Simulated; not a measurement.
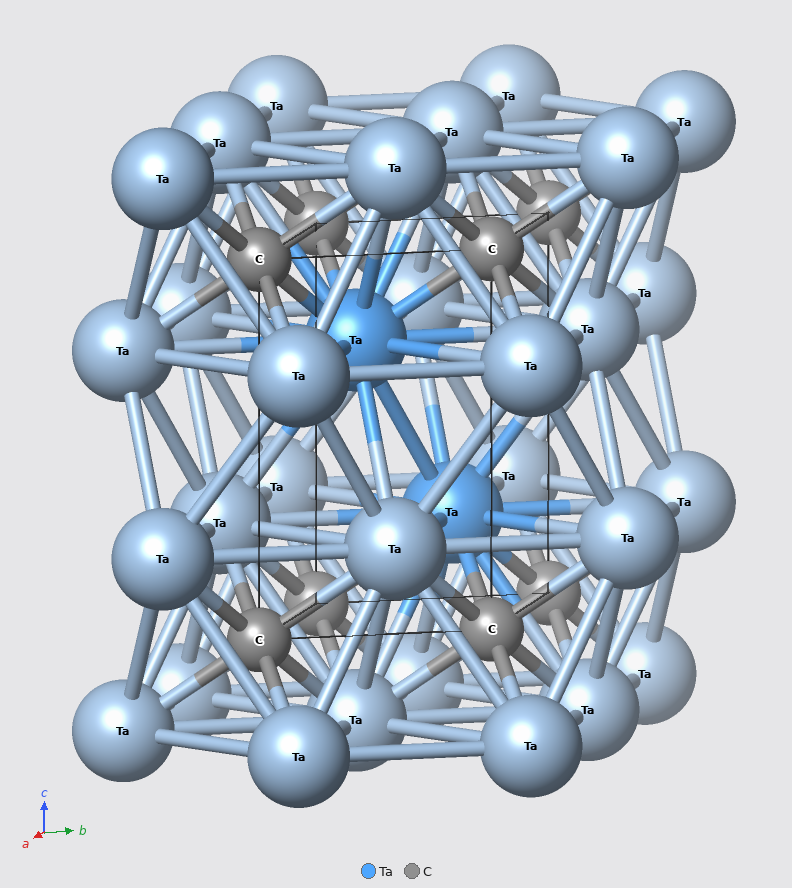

An orthographic ball-and-stick view of the structure, slightly off an axis. The frame is the conventional unit cell; atoms at its boundary are shown with their periodic copies. Outside the box, the atoms bonded to those within are drawn, in fainter colours. Cell: a = 3.12 Å, b = 3.12 Å, c = 4.96 Å, α = 90.00°, β = 90.00°, γ = 120.00°.

The structure was taken from a measured structure from the Crystallography Open Database. Earlier steps of the study may have refined or changed the cell and positions. A calculation with the program used it as input.

Give a description of the structure.

Answer. The stoichiometry is Ta₂C. Space group: P-3m1 (No. 164). Lattice: primitive hexagonal. In the cell are 2 Ta, 1 C, which makes 1 formula unit. Counting the bonds as drawn, the numbers of neighbours are Ta 15 and C 6.

Results below were computed with DFT LDA, scalar-relativistic, plane waves, PAW; the settings were a basis cut at 420 eV, 15×15×8 k-mesh, Gaussian smearing of 0.1 eV, no spin polarisation.

Metal or not?

Answer. A metal: bands cross the Fermi level.

How charged are the atoms, by the Bader scheme?

Answer. Ta +0.91 e; C -1.83 e.

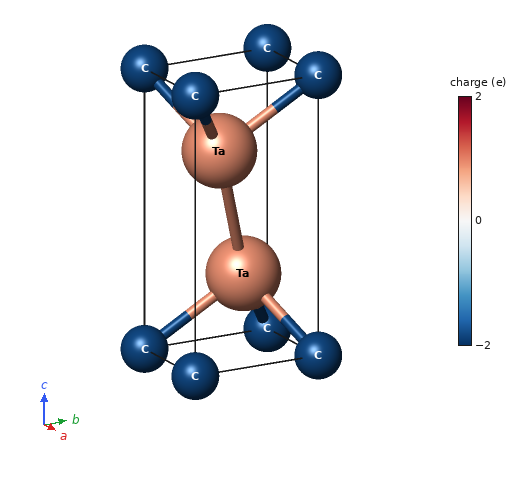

The atoms coloured by those charges. The run's cell of 3 atoms is drawn.

Is this an equilibrium geometry for the method given?

Answer. No. The largest force is 0.32 eV/Å, on Ta. The pressure is -12.0 GPa, so the cell would contract.

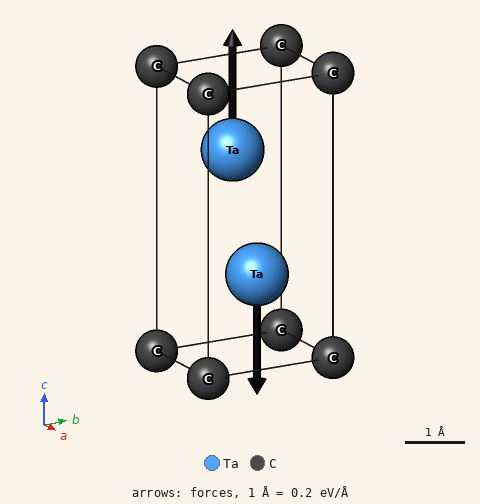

The forces as arrows. The run's cell of 3 atoms is drawn.

The LDA single point behind this (3 atoms in its input) took 33 s on one thread (processor not recorded). The program was a development build.
